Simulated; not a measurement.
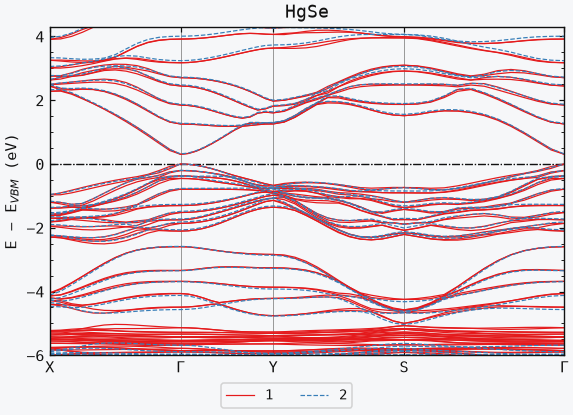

Band structures of a (110) slab cut from HgSe (F-43m), ended by HgSe planes, 10 atoms in the cell, by two methods on the same cell. Each is counted from its own valence-band top.

Which curve is which? The methods: PBE+SOC, PBE.

Answer. 1 is PBE+SOC; 2 is PBE. PBE+SOC gives a gap of 0.30 eV along the path and PBE gives a gap of 0.32 eV along the path. Spin-orbit coupling splits levels that are degenerate without it.

Settings. PBE+SOC: DFT PBE, spin-orbit coupling, plane waves, PAW, 8×6×1 k mesh, 420 eV cutoff, Gaussian smearing of 0.1 eV. PBE: DFT PBE, scalar-relativistic, plane waves, PAW, no spin polarisation, 8×6×1 k mesh, 420 eV cutoff, Gaussian smearing of 0.1 eV.

Of two timed runs behind this (inputs of 10 atoms), the shorter took 3.5 min of wall time and the longer 35 min, on 4 threads of Arm Neoverse V1. The hosts were shared with other jobs. The program was a development build.
